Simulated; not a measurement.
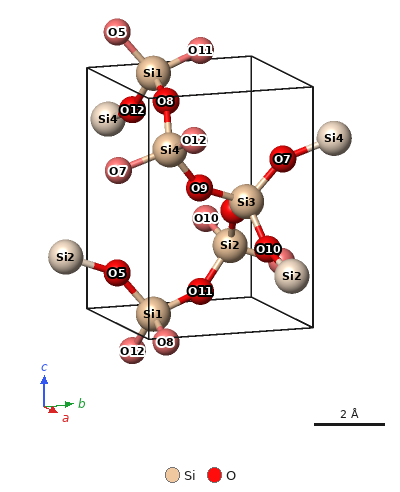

Figure 1. The input geometry (ball-and-stick view of the cell of the calculation, seen slightly off an axis; neighbours outside the cell are drawn fainter; atoms are numbered from 1 in the order of the input). An atom can appear more than once, as a periodic image.

**Single-point calculation of SiO2**

- system: SiO2 (12 atoms in the cell)
- method: DFT, PBE, plane waves, PAW, spin-polarised

The structure derives from an entry of the Crystallography Open Database. Some settings of this run were made unusual or wrong on purpose. Figures and captions count atoms from 1; the log counts them from 0 in places.

## What the program printed
```
Engine: dft, x86_64-unknown-linux-gnu
Pseudopotentials: kind: paw
Pseudopotential: Si, paw, valence charge 4, recommended cutoff 420 eV (normal), Si.paw
Pseudopotential: O, paw, valence charge 6, recommended cutoff 420 eV (normal), O.paw
Functional definition: PBE
  parameter kappa = 0.804
  parameter beta = 0.06672455060314922
  exchange = pbe_x(kappa = kappa, mu = beta*pi^2/3)
  correlation = pbe_c(beta = beta)
Crystal: 12 atoms, lattice volume = 183.515 Å³
Basis set: ecut = 420 eV, 3583 PW (Γ), exchange–correlation on 72×72×96 points (8 copies of the dense FFT grid, shifted against one another)
Bands: 48, of which v1, the nominal top of the filled ones, is band 32 counted from 1 (31 counted from 0)
Symmetry: 8 space group operations
Space group: P41212 (ITA 92), of the structure as read, at distance tolerance 5.7e-5 Å
Magnetic group: BNS 92.111 (UNI 771), of the structure as read, at distance tolerance 5.7e-5 Å
k-points: 30 of 144 (time reversal used)
Non-local potential: Si, projectors of the file, l = 0: 2, l = 1: 2, l = 2: 2
Non-local potential: O, projectors of the file, l = 0: 2, l = 1: 2, l = 2: 1
PAW form: soft (Blöchl's): semilocal exchange-correlation on the pseudo side does not see the compensation charge
PAW one-centre angular grid: Si, 110 points (default); XC on 64 Gauss nodes
PAW one-centre angular grid: O, 110 points (default); XC on 64 Gauss nodes
Initial density: superposition of atomic densities (chi_scale 0.1, normalization cell, long waves kept (reshape's long-wave potential 0.00 eV rms))
Starting moments: Σ|m| = 7 μB on 12 of 12 sites
Initial wavefunctions: pseudopotential atomic-orbital guess
Functional: x = pbe(κ = 0.804, μ = 0.2195149727645171), c = pbe(β = 0.06672455060314922)
SCF iter   1: F=—  HF=-7069.422505 eV  |F-HF|=—  |Δ(HF+E_count)|=         —  Δρ=4.60e-2 (↑4.22e-2 ↓4.60e-2)  dr2=1.00e1  dr2_m=3.96e-1  M=7.000 μB ∫|m|=7.000 μB  β_m=1.00  ethr=3.10e-3  ⟨swp⟩=7.2  Hψ=13816  notcnv=0  defer=2
preconditioner: auto → Kerker (q_TF=auto, 2.289 Å⁻¹)  [metal: Δε(μ)=0.009 eV  Ē_g=12.809 eV  σ=0.020 eV  W_gap=0.24  n_scr=36 (ndim 8)  ℏωp=19.0 eV  f_vac=0.145  D(μ)=12.18/eV (n_scr^D=122)]
spin=Collinear: Kerker preconditioning applied to the charge; magnetization (m = ρ↑ − ρ↓) channel mixes plain (no charge-response kernel on spin).
SCF iter   2: F=—  HF=-7098.158672 eV  |F-HF|=—  |Δ(HF+E_count)|=         —  Δρ=7.43e-2 (↑3.29e-2 ↓7.43e-2)  dr2=1.22e1  dr2_m=2.77e0  M=0.000 μB ∫|m|=0.553 μB  β_m=0.30  ethr=3.10e-3  ⟨swp⟩=2.9  Hψ=5668  notcnv=0  defer=457
Mixer restart at iter 2: flushing history
preconditioner: auto → Resta (q_TF=auto, 2.289 Å⁻¹)  ε∞=2.5  [insulator: Δε(μ)=5.644 eV  Ē_g=17.906 eV  σ=0.020 eV  W_gap=1.00  n_scr=36 (ndim 8)  ℏωp=21.9 eV  f_vac=0.131  D(μ)=0.00/eV (n_scr^D=0)  ε∞_Penn≈2.5]
spin=Collinear: Resta preconditioning applied to the charge; magnetization (m = ρ↑ − ρ↓) channel mixes plain (no charge-response kernel on spin).
SCF iter   3: F=—  HF=-7096.072908 eV  |F-HF|=—  |Δ(HF+E_count)|=    2.09e0  Δρ=4.12e-2 (↑2.94e-2 ↓4.12e-2)  dr2=2.87e0  dr2_m=1.44e0  M=0.000 μB ∫|m|=0.410 μB  β_m=0.30  ethr=3.10e-3  ⟨swp⟩=2.9  Hψ=5067  notcnv=0  defer=457
SCF iter   4: F=—  HF=-7095.947151 eV  |F-HF|=—  |Δ(HF+E_count)|=   1.26e-1  Δρ=2.80e-2 (↑2.80e-2 ↓2.03e-2)  dr2=4.99e-1  dr2_m=7.51e-1  M=0.000 μB ∫|m|=0.313 μB  β_m=0.30  ethr=3.10e-3  ⟨swp⟩=2.8  Hψ=5243  notcnv=0  defer=560
SCF iter   5: F=—  HF=-7096.174784 eV  |F-HF|=—  |Δ(HF+E_count)|=   2.28e-1  Δρ=1.57e-2 (↑1.45e-2 ↓1.57e-2)  dr2=1.34e-2  dr2_m=3.79e-1  M=0.000 μB ∫|m|=0.246 μB  β_m=0.30  ethr=7.79e-4  ⟨swp⟩=3.1  Hψ=4639  notcnv=0  defer=556
SCF iter   6: F=—  HF=-7096.274906 eV  |F-HF|=—  |Δ(HF+E_count)|=   1.00e-1  Δρ=1.11e-2 (↑1.08e-2 ↓1.11e-2)  dr2=5.54e-3  dr2_m=2.00e-1  M=0.000 μB ∫|m|=0.190 μB  β_m=0.30  ethr=2.09e-5  ⟨swp⟩=2.7  Hψ=4414  notcnv=0  defer=556
SCF iter   7: F=—  HF=-7096.332866 eV  |F-HF|=—  |Δ(HF+E_count)|=   5.80e-2  Δρ=8.01e-3 (↑8.01e-3 ↓7.81e-3)  dr2=1.65e-4  dr2_m=1.05e-1  M=0.000 μB ∫|m|=0.148 μB  β_m=0.30  ethr=8.65e-6  ⟨swp⟩=3.0  Hψ=4976  notcnv=0  defer=556
SCF iter   8: F=—  HF=-7096.355850 eV  |F-HF|=—  |Δ(HF+E_count)|=   2.30e-2  Δρ=5.79e-3 (↑5.77e-3 ↓5.79e-3)  dr2=4.41e-5  dr2_m=5.62e-2  M=0.000 μB ∫|m|=0.114 μB  β_m=0.30  ethr=2.58e-7  ⟨swp⟩=2.9  Hψ=5508  notcnv=0  defer=556
Mixer restart at iter 8: flushing history
spin-set hold released at iteration 8 (site moments contracting): the magnetisation degrees of freedom join the quasi-Newton model from the next iteration; the mixer history was flushed
SCF iter   9: F=—  HF=-7096.367900 eV  |F-HF|=—  |Δ(HF+E_count)|=   1.20e-2  Δρ=4.24e-3 (↑4.23e-3 ↓4.24e-3)  dr2=2.66e-5  dr2_m=3.01e-2  M=0.000 μB ∫|m|=0.088 μB  β_m=0.65  ethr=6.89e-8  ⟨swp⟩=4.0  Hψ=7365  notcnv=0  defer=556
SCF iter  10: F=—  HF=-7096.381449 eV  |F-HF|=—  |Δ(HF+E_count)|=   1.35e-2  Δρ=1.63e-4 (↑1.63e-4 ↓1.51e-4)  dr2=1.04e-6  dr2_m=4.14e-5  M=0.000 μB ∫|m|=0.010 μB  β_m=0.82  ethr=4.15e-8  ⟨swp⟩=4.3  Hψ=8058  notcnv=0  defer=556
SCF iter  11: F=—  HF=-7096.381519 eV  |F-HF|=—  |Δ(HF+E_count)|=   6.95e-5  Δρ=5.82e-5 (↑4.54e-5 ↓5.82e-5)  dr2=3.55e-7  dr2_m=4.46e-6  M=0.000 μB ∫|m|=0.003 μB  β_m=0.91  ethr=1.63e-9  ⟨swp⟩=3.3  Hψ=5863  notcnv=0  defer=556
SCF iter  12: F=—  HF=-7096.381525 eV  |F-HF|=—  |Δ(HF+E_count)|=   6.09e-6  Δρ=1.74e-5 (↑1.74e-5 ↓9.73e-6)  dr2=8.20e-7  dr2_m=4.51e-8  M=0.000 μB ∫|m|=0.000 μB  β_m=0.76  ethr=5.55e-10  ⟨swp⟩=2.5  Hψ=4954  notcnv=0  defer=556
SCF iter  13: F=—  HF=-7096.381524 eV  |F-HF|=—  |Δ(HF+E_count)|=   2.20e-7  Δρ=4.41e-6 (↑3.18e-6 ↓4.41e-6)  dr2=1.25e-8  dr2_m=2.10e-8  M=0.000 μB ∫|m|=0.000 μB  β_m=0.88  ethr=1.56e-10  ⟨swp⟩=12.6  Hψ=17031  notcnv=0
SCF iter  14: F=—  HF=-7096.381524 eV  |F-HF|=—  |Δ(HF+E_count)|=   3.55e-8  Δρ=3.84e-7 (↑3.26e-7 ↓3.84e-7)  dr2=1.35e-10  dr2_m=1.79e-10  M=0.000 μB ∫|m|=0.000 μB  β_m=0.89  ethr=1.95e-11  ⟨swp⟩=4.3  Hψ=8114  notcnv=0
SCF iter  15: F=-7096.381524 eV  HF=-7096.381524 eV  |F-HF|=1.64e-11  |Δ(HF+E_count)|=  4.15e-10  Δρ=3.95e-8 (↑3.95e-8 ↓3.34e-8)  dr2=6.16e-12  dr2_m=8.28e-13  M=0.000 μB ∫|m|=0.000 μB  ethr=1.00e-12  ⟨swp⟩=2.2  Hψ=5165  notcnv=0
SCF 1 converged in 15 iterations: F = -7096.381524 eV  dr2 = 6.16e-12
  greatest PAW one-centre occupation: 0.860 electrons in one spin orbital (limit 2), on the O atom at site 11 (counted from 0), in its partial waves of l = 0
```

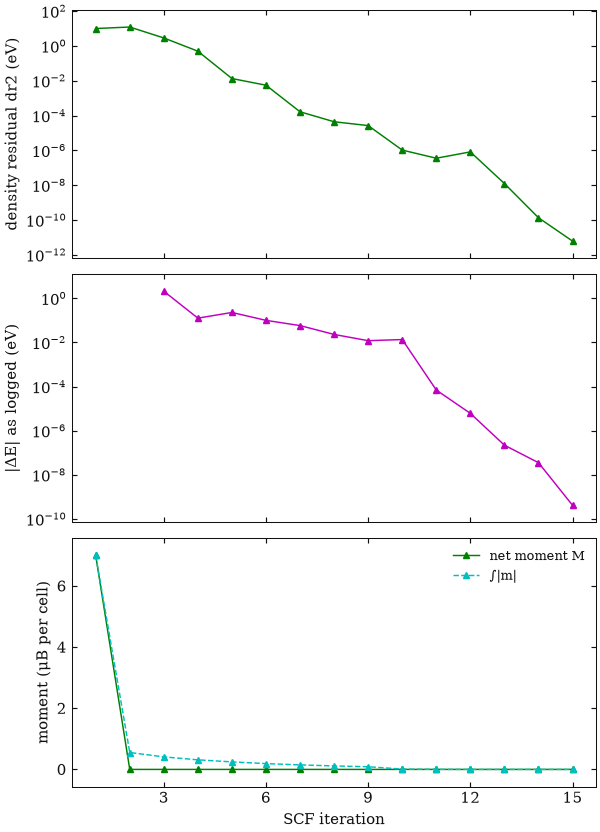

Figure 2. Convergence of the self-consistent field: density residual dr2, size of the energy change and magnetic moment against the SCF iteration. The residual comes down, with one marked jump up, by a factor of about 2.5, at step 12. The net moment goes from 7.0 to 0.0 μB per cell, and ∫|m| falls to zero.

```
WARN: the starting moments were not kept: the SCF closed with an absolute magnetisation of 1.4e-6 μB, where they sum to 7 μB in size (12 sites). That is at most 0.1 of that sum. Measured as dr2_m measures the in/out step, that magnetisation stands 1.0e-13 eV from none, at or under the dr2_threshold of 1.0e-7 eV: it is no larger than a step whose dr2_m would equal this threshold. The system may hold no moment; this SCF shows only that its start led to no more than that. To try another start: raise the starting moments (crystal.atoms[].spin, magnetization.per_species, magnetization.initial_magnetization, or on a non-collinear deck that types none of these the spinor_matrix: blocks that start its atoms; where the total moment is fixed, keep their sum and leave initial_magnetization as it is; typed ones take the place of any that the run laid by itself, positive ones on a crystal's lanthanoids without a Hubbard term where scf.initial_density.shell_occupations: [] is typed) or, if the notice of its spin-set hold's release reads "site moments contracting" or "site moments show no strong build", lengthen the hold (scf.mixing.spin_hold: { on: { confirm: 4 } }). Each may lead to a state that holds a moment. A second SCF, from the converged charge density, with the starting moments and any scf.initial_density.shell_occupations laid on it anew, would have followed, and was not run: the deck does not ask for one (magnetization.retry_lost_moments is false, the default). To let it run, set magnetization.retry_lost_moments: true and run the deck again, where that key's refused combinations let it; where memory then withholds it, that run's warning says so.
SCF converged after 15 iterations
Magnetization: 0.0000 μB (32.0000 up, 32.0000 down)
Absolute magnetization: 0.0000 μB (∫|ρ↑−ρ↓|, with the PAW one-centre terms)
Spin contamination: 0.0000 ħ² per cell (⟨S²⟩ above its minimum at these occupations)
Per-site moments (μB) at R_I (Å): [(-1.0817190296681794e-8, 0.6702610862048093), (-1.0817190263335163e-8, 0.6702610862048093), (-1.0817190268628697e-8, 0.6702610862048094), (-1.081719025578174e-8, 0.6702610862048094), (4.166656859783515e-8, 0.6702610862048093), (4.1666568651425385e-8, 0.6702610862048093), (4.166656865180035e-8, 0.6702610862048094), (4.1666568614640485e-8, 0.6702610862048094), (4.1666568590721174e-8, 0.6702610862048094), (4.166656852438923e-8, 0.6702610862048095), (4.1666568559671064e-8, 0.6702610862048093), (4.166656853535602e-8, 0.6702610862048094)]
Free energy (F): -7096.381524 eV
Harris-Foulkes:  -7096.381524 eV  (|F-HF|=1.64e-11)
Internal energy: -7096.381524 eV  (E = F + TS)
E sigma→0 (E₀):  -7096.381524 eV
Fermi energy:    3.646381 eV
--- Per-component energies (eV) ---
  E_band       = -383.682190
  E_kinetic    = 1605.510363
  E_local      = -4682.816129  (includes V_loc(G=0)·N_el)
  E_nonlocal   = 479.297354
  E_hartree    = 1733.215943
  E_xc         = -815.388842
  E_vxc        = -946.185261  (∫ρ·V_xc dr)
  E_paw        = -3324.570594  (= ΣΔE_a)
  E_vpaw       = -305.941116  (= ΣTr[D̂ρ^β])
  E_aug_tail   = 0.020803  (compensation charges beyond the density's cutoff)
  E_ewald      = -2091.650421
  E_smearing   = -0.000000  (= −TS)
  E_closure    = 0.000000  (closes the sum)
  Σ components = -7096.381524   (vs F -7096.381524, Δ=0.00e0)
--- Forces (eV/Å), atoms counted from 1 ---
  atom   1  Si    -0.00243000    -0.00243000     0.00000000
  atom   2  Si     0.00243000    -0.00243000    -0.00000000
  atom   3  Si     0.00243000     0.00243000     0.00000000
  atom   4  Si    -0.00243000     0.00243000     0.00000000
  atom   5  O      0.00058058     0.00230996    -0.00323121
  atom   6  O     -0.00230996     0.00058058    -0.00323121
  atom   7  O     -0.00058058    -0.00230996    -0.00323121
  atom   8  O      0.00230996    -0.00058058    -0.00323121
  atom   9  O      0.00058058    -0.00230996     0.00323121
  atom  10  O     -0.00230996    -0.00058058     0.00323121
  atom  11  O     -0.00058058     0.00230996     0.00323121
  atom  12  O      0.00230996     0.00058058     0.00323121
  max |Σ_I F_I| component: 3.47e-18 eV/Å
--- Stress (GPa, compression-positive) ---
       -0.001646       0.000000      -0.000000
        0.000000      -0.001646      -0.000000
       -0.000000      -0.000000      -0.022292
  P = ⅓ Tr σ = -0.0085 GPa (-0.085 kbar)
--- Band table (eV; the first three rows and the last of 60) ---
  k-point 0 ↑: bands = ["-18.4121", "-17.5509", "-17.5509", "-16.4265", "-16.3987", "-16.3978", "-16.3827", "-16.3827", "-8.6377", "-6.5191", "-6.5191", "-4.8251", "-4.7502", "-4.7502", "-4.2845", "-4.1479", "-1.9427", "-1.9427", "-1.9318", "-1.4307", "-1.3786", "-1.1180", "-0.9275", "-0.8779", "-0.8779", "-0.3866", "-0.3866", "-0.2554", "0.2252", "0.6380", "0.6380", "0.8906", "6.4022", "9.5702", "9.5702", "9.7696", "9.7696", "10.2345", "10.4937", "11.6473", "11.6473", "11.8443", "11.8865", "12.0504", "12.3452", "12.9652", "12.9652", "13.3988"]
  k-point 1 ↑: bands = ["-18.3521", "-17.9014", "-17.1646", "-16.5282", "-16.3958", "-16.3958", "-16.3855", "-16.3844", "-8.4625", "-7.2905", "-5.7975", "-4.9275", "-4.7174", "-4.6539", "-4.3778", "-4.2445", "-1.9106", "-1.8845", "-1.8372", "-1.3767", "-1.3088", "-1.0969", "-1.0780", "-0.9421", "-0.9143", "-0.7778", "-0.1290", "0.0540", "0.2745", "0.4634", "0.5944", "0.7798", "6.7328", "8.6886", "9.7452", "10.0071", "10.2711", "10.3565", "10.3711", "11.2837", "11.3373", "11.7074", "11.8729", "12.1474", "12.5218", "12.7706", "13.0713", "13.2180"]
  k-point 2 ↑: bands = ["-18.1770", "-18.1770", "-16.7990", "-16.7990", "-16.3909", "-16.3909", "-16.3898", "-16.3898", "-7.9797", "-7.9797", "-5.2475", "-5.2475", "-4.5685", "-4.5685", "-4.4582", "-4.4582", "-1.8559", "-1.8559", "-1.5626", "-1.5626", "-1.1448", "-1.1448", "-1.0275", "-1.0275", "-1.0145", "-1.0145", "0.1521", "0.1521", "0.3948", "0.3948", "0.4999", "0.4999", "7.5920", "7.5920", "10.2246", "10.2246", "10.2478", "10.2478", "10.9334", "10.9334", "10.9913", "10.9913", "12.1686", "12.1686", "12.6472", "12.6472", "12.8550", "12.8550"]
  k-point 29 ↓: bands = ["-17.5258", "-17.5258", "-17.5258", "-17.5258", "-16.4402", "-16.4402", "-16.4402", "-16.4402", "-6.5417", "-6.5417", "-6.5417", "-6.5417", "-4.1847", "-4.1847", "-4.1847", "-4.1847", "-1.9967", "-1.9967", "-1.9967", "-1.9967", "-1.2772", "-1.2772", "-1.2772", "-1.2772", "-0.4338", "-0.4338", "-0.4338", "-0.4338", "0.2501", "0.2501", "0.2501", "0.2501", "9.9051", "9.9051", "9.9051", "9.9051", "10.4170", "10.4170", "10.4170", "10.4170", "11.1035", "11.1035", "11.1035", "11.1035", "13.5344", "13.5344", "13.5344", "13.5344"]
```

This output came from the following input.

## The input
```yaml
crystal:
  lattice:
    - [5.0837000239, 0.0, 0.0]
    - [0.0, 5.0837000239, 0.0]
    - [0.0, 0.0, 7.1008765318]
  atoms:
    - { symbol: Si, position: [0.2938575577, 0.2938575577, 0.0] }
    - { symbol: Si, position: [0.2061424423, 0.7938575577, 0.25] }
    - { symbol: Si, position: [0.7061424423, 0.7061424423, 0.5] }
    - { symbol: Si, position: [0.7938575577, 0.2061424423, 0.75] }
    - { symbol: O, position: [0.2411800976, 0.093452608, 0.174225779] }
    - { symbol: O, position: [0.406547392, 0.7411800976, 0.424225779] }
    - { symbol: O, position: [0.7588199024, 0.906547392, 0.674225779] }
    - { symbol: O, position: [0.593452608, 0.2588199024, 0.924225779] }
    - { symbol: O, position: [0.7411800976, 0.406547392, 0.575774221] }
    - { symbol: O, position: [0.906547392, 0.7588199024, 0.325774221] }
    - { symbol: O, position: [0.2588199024, 0.593452608, 0.075774221] }
    - { symbol: O, position: [0.093452608, 0.2411800976, 0.825774221] }
basis:
  ecutwfc: 420
kpoints:
  mp_grid: { grid: [6, 6, 4] }
hamiltonian:
  xc: pbe
scf:
  occupations: { method: gaussian, width: 0.02 }
  max_iter: 80
output:
  forces: true
  eigenvalues: true
  stress: true
magnetization:
  spin_polarized: true
  initial_magnetization: 7
```

Run as:
```bash
dft run input.yaml --threads 4 --pin off --max-ram 10240MiB --backend cpu --events-out ev --progress --plain --runs-dir out
```

## What the run reported

- outcome: converged
- space group (tolerance 0.01 Å): P4₁2₁2 (92)
- electrons treated: 64
- free energy: −7096.3815 eV
- Fermi energy: 3.646 eV
- gap on the k-point mesh: 5.51 eV
- net moment of the cell: 0.00 μB
- integrated absolute moment: 0.00 μB
- pressure: −0.01 GPa
- largest force (length of the vector): 0.004 eV/Å
- hardware: 4 threads of Intel Xeon @ 2.70GHz, 189 GiB of memory available, shared host
- wall time: 25 s (CPU time 88 s)
- peak memory: 0.74 GiB

## Notes

This input holds a deliberate fault: an impossible spin (`magnetization`). It hardly changed the energy here: the run converged to that of the sound run within 1 meV per atom. The program warns: some starting moments were not kept.
